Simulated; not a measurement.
# Fermi surface of TiPd$_{3}$ (space group Pm-3m, No. 221)

Input file:

```yaml
crystal:
  lattice:
    - [3.82, 0.0, 0.0]
    - [0.0, 3.82, 0.0]
    - [0.0, 0.0, 3.82]
  atoms:
    - { symbol: Ti, position: [0.0, 0.0, 0.0] }
    - { symbol: Pd, position: [0.0, 0.5, 0.5] }
    - { symbol: Pd, position: [0.5, 0.0, 0.5] }
    - { symbol: Pd, position: [0.5, 0.5, 0.0] }
basis:
  ecutwfc: 420
kpoints:
  mp_grid: { grid: [10, 10, 10] }
hamiltonian:
  xc: pbe
scf:
  occupations: { method: gaussian, width: 0.05 }
output:
  forces: true
  eigenvalues: true
  eigenstates:
    nscf_kmesh: { grid: [26, 26, 26] }
    top_band: c12
    de_dk: true
    localisation: true
  stress: true
checkpoint:
  write: ck
  compress: false
  write_wavefunctions: false
  write_every: 100000
magnetization:
  noncollinear: true
  spin_orbit: true
```

Command:

```sh
dft run input.yaml --threads 1 --pin off --max-ram 3072MiB --backend cpu --events-out ev --progress --plain --runs-dir out
```

These are results of DFT PBE, spin-orbit coupling, plane waves, PAW; levels and slopes on a dense k mesh at the converged density, not measurements. Non-magnetic. With an inversion centre and no moment every band is doubly degenerate; a pair is shown and named once. The levels come from a k mesh of 26×26×26 points. The geometry was not relaxed (residual pressure 18 GPa). Sheets, masses and frequencies are those of this strained cell.

## 1. The sheets

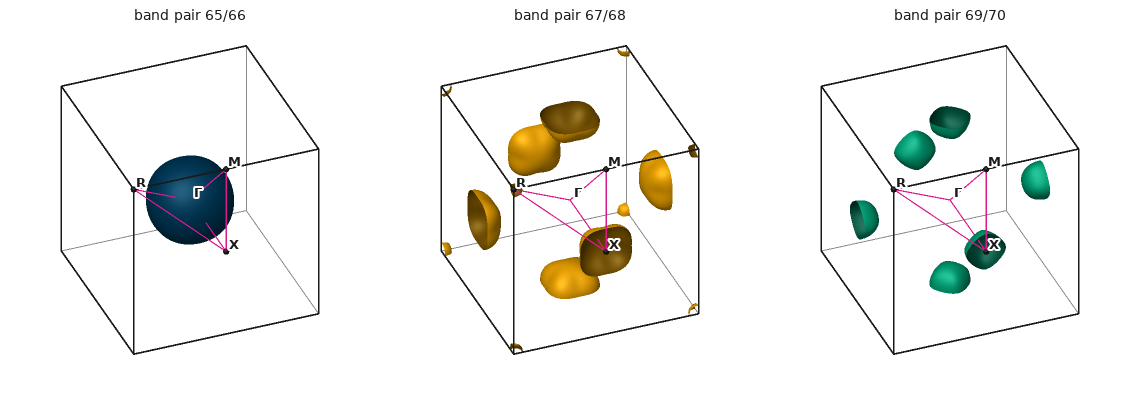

Fermi surface of this crystal. Each panel holds one band. The brighter face of a sheet looks towards empty states.

Q: Describe the Fermi surface sheet by sheet.

A: Three doubly degenerate bands cross the Fermi level; this is a three-dimensional metal.

Band pair 65/66: one hole pocket centred at Γ (4.7 % of the zone).
Band pair 67/68: three electron pockets centred at X (each 1.1 % of the zone) and one electron pocket centred at R (0.07 % of the zone), only 50 meV deep.
Band pair 69/70: three electron pockets centred at X (each 0.50 % of the zone).
A pocket cut by a face of the zone is counted once with the part on the opposite face.

Q: How large are the density of states and the plasma frequency?

A: The density of states at the Fermi level is 1.1 states/eV per primitive cell. The intraband plasma frequency is 2.7 eV in all directions.

## 2. Cuts and bands

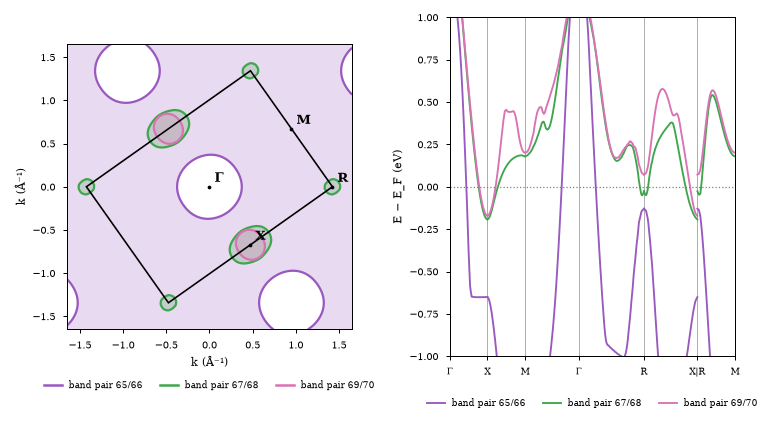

This crystal: cut through the Fermi surface in the plane through Γ, R and M, filled states shaded, and the bands that cross the Fermi level.

Q: Give each band's level at the labelled points, in eV from the Fermi level.

A:
| band | Γ | R | M | X |
| --- | --- | --- | --- | --- |
| band pair 65/66 | above | −0.13 | below | −0.65 |
| band pair 67/68 | above | −0.03 | +0.18 | −0.19 |
| band pair 69/70 | above | +0.07 | +0.20 | −0.17 |

Negative values are filled states; "above" and "below" lie outside the plotted window.

## 3. Weight on the atoms

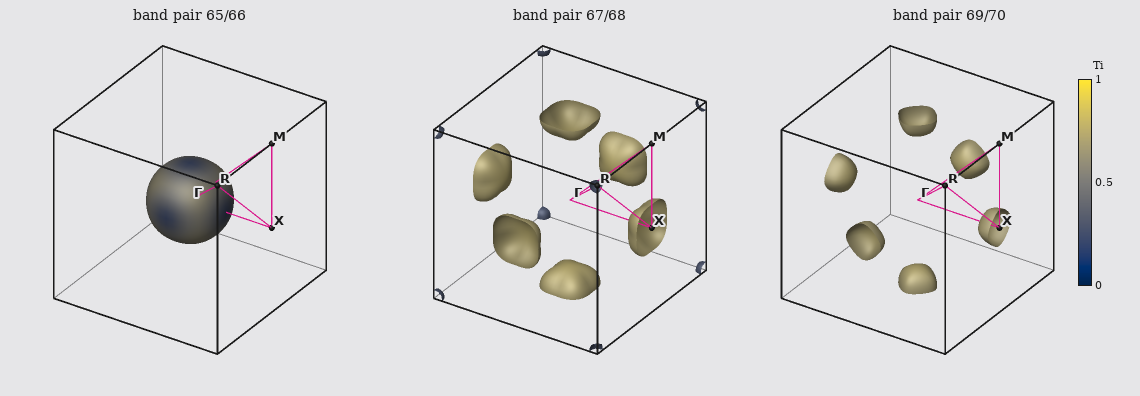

Fermi surface of this crystal, coloured by the weight of the states on Ti (Voronoi cells).

Q: On which elements do the states at the Fermi level lie?

A: Band pair 65/66: Pd (51 %) and Ti (49 %). Band pair 67/68: Ti (68 %) and Pd (32 %). Band pair 69/70: Ti (68 %) and Pd (32 %).

## 4. Nesting

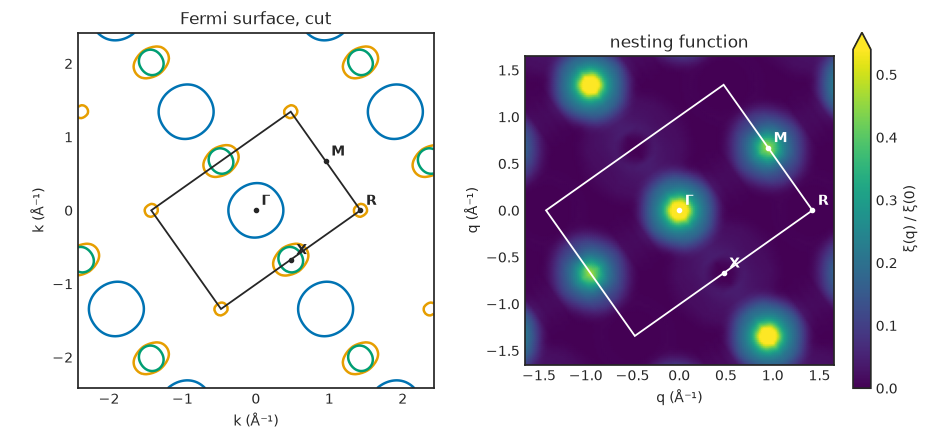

This crystal: a cut of the Fermi surface and the nesting function ξ(q) = Σ δ(ε_k) δ(ε_k+q) over all sheets (each δ a Gaussian as wide as the level changes between mesh points, at least 0.03 eV; heights depend on it), both in the plane through Γ, R and M.

Q: Where does the nesting function have its highest maximum apart from q = 0?

A: The highest maximum lies at M, at q = (0.00, −0.50, −0.50) in units of the primitive reciprocal vectors. It reaches 0.49 of the value at q = 0, against a mean of 0.05. A peak of ξ alone doesn't prove an instability there.

Necks and pockets thinner than about two mesh steps aren't resolved, so separate pockets may in truth be joined.

The run (self-consistency and the dense mesh) took 13 min on 1 thread of Arm Neoverse V1, on a shared host, peak memory 2 GiB.
